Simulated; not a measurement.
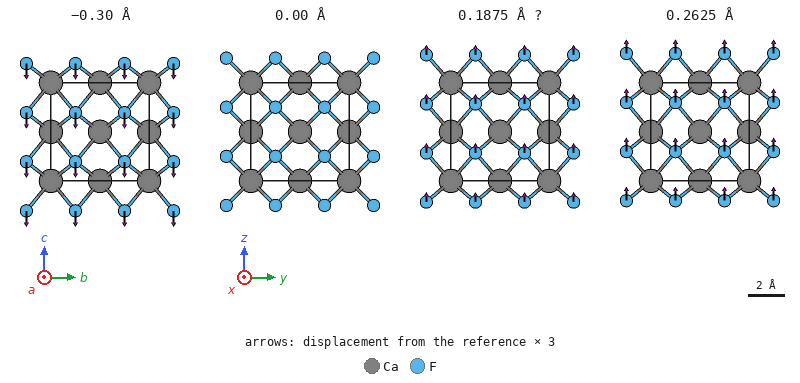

A scan of crystalline CaF2 (Fm-3m): the whole F sublattice is shifted rigidly, along Cartesian [0 0 1], all else fixed. A ball-and-stick model of the conventional cell (4 times the calculation's cell), seen along the a axis. Purple arrows: displacements from the reference. Lengths and directions refer to the drawn axes.

The calculation used DFT r2SCAN, scalar-relativistic, plane waves, PAW. Settings: plane-wave cutoff 500 eV; k-point mesh 8 × 8 × 8; occupations gaussian; smearing width 0.05 eV; no spin polarisation. Energies (free energies at the smearing named) are counted from the cell as listed in its source, which wasn't relaxed.

| displacement (Å) | ΔE (meV/cell) |
| --- | --- |
| −0.3000 | 211.3 |
| −0.1500 | 52.1 |
| 0.0000 | 0.0 |
| 0.0375 | 3.2 |
| 0.0750 | 13.0 |
| 0.1125 | 29.3 |
| 0.1875 | ? |
| 0.2250 | 118.0 |
| 0.2625 | 161.2 |

Q: Fill in the missing row.

A: A straight line between the two neighbours gives 88.4 meV/cell. A cubic through the four nearest rows (0.0750, 0.1125, 0.2250, 0.2625) gives, with Lagrange weights, (−0.2000)(13.0) + (0.5000)(29.3) + (1.0000)(118.0) + (−0.3000)(161.2) = 81.7 meV/cell. The calculation gives 81.7 meV/cell, so the cubic is right to the digits shown and the straight line 6.7 meV/cell too high, as the curve bends upwards here.

The whole profile:

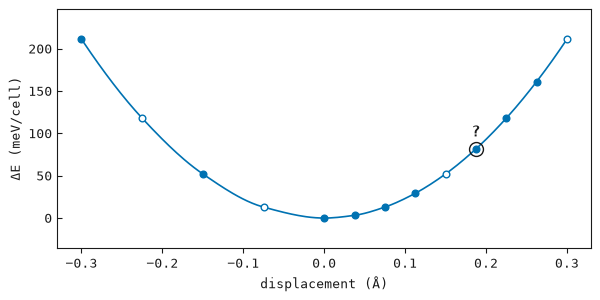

Run times: 8 of the runs behind this (r2SCAN single point; inputs of 3 atoms) took 2.6 to 8.9 s of wall time each (median 6.9 s), on one thread of Arm Neoverse V2. Launch command: `dft run input.yaml --threads 1 --pin off --max-ram 2560MiB --backend cpu --events-out ev --progress --plain --runs-dir out`. The hosts were shared, and the program was a development build.
